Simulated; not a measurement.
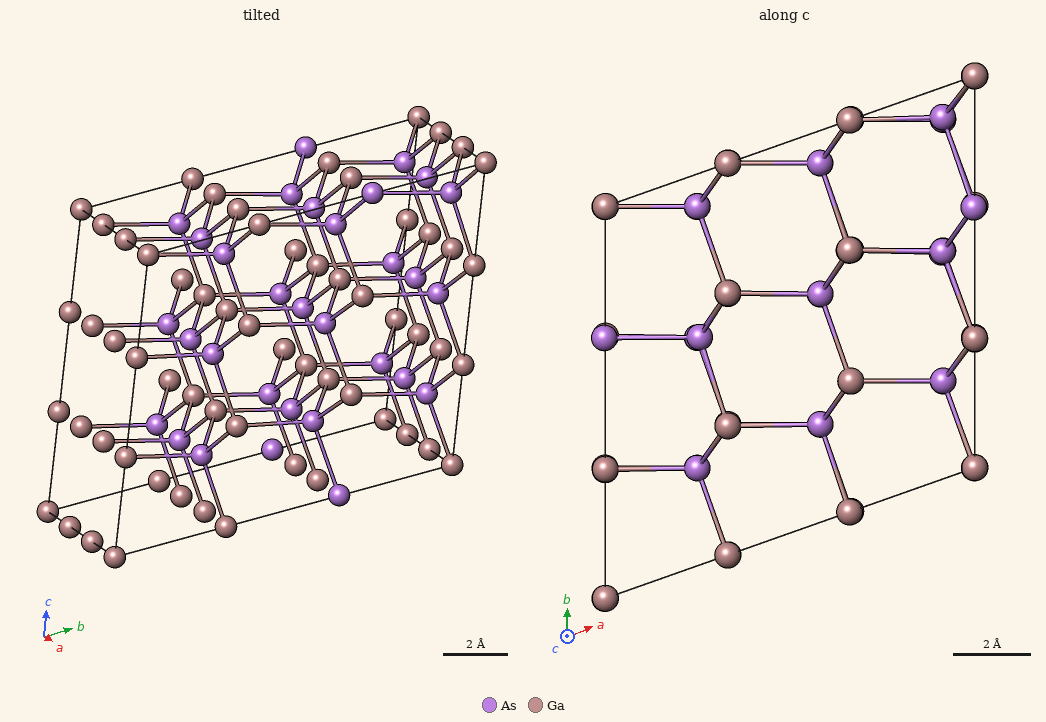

The image is a ball-and-stick drawing of a crystal, viewed slightly off an axis and along the c axis. The wireframe shows the simulation cell.

Size of the cell: a = 11.887 Å, b = 11.887 Å, c = 11.887 Å, α = 60.00°, β = 60.00°, γ = 60.00°.

The composition is Ga$_{13}$As$_{14}$.

> What does the coordination shell of Ga look like?

Each Ga has four As in a tetrahedral arrangement at about 2.4 Å.

> Describe the connectivity.

The bonds build a three-dimensional framework.

Its origin is a structure listed in the Materials Project, repeated into a supercell with a point defect put in. The atoms were relaxed in a fixed cell with the program, DFT LDA, scalar-relativistic, plane waves, PAW.

A run of the LDA relaxation behind this (54 atoms in its input) took 14 min (wall time) on 8 threads of Intel Xeon Platinum 8259CL (Skylake/Cascade Lake), with a peak memory of 15 GiB. The host was shared with other jobs. The program was a development build.
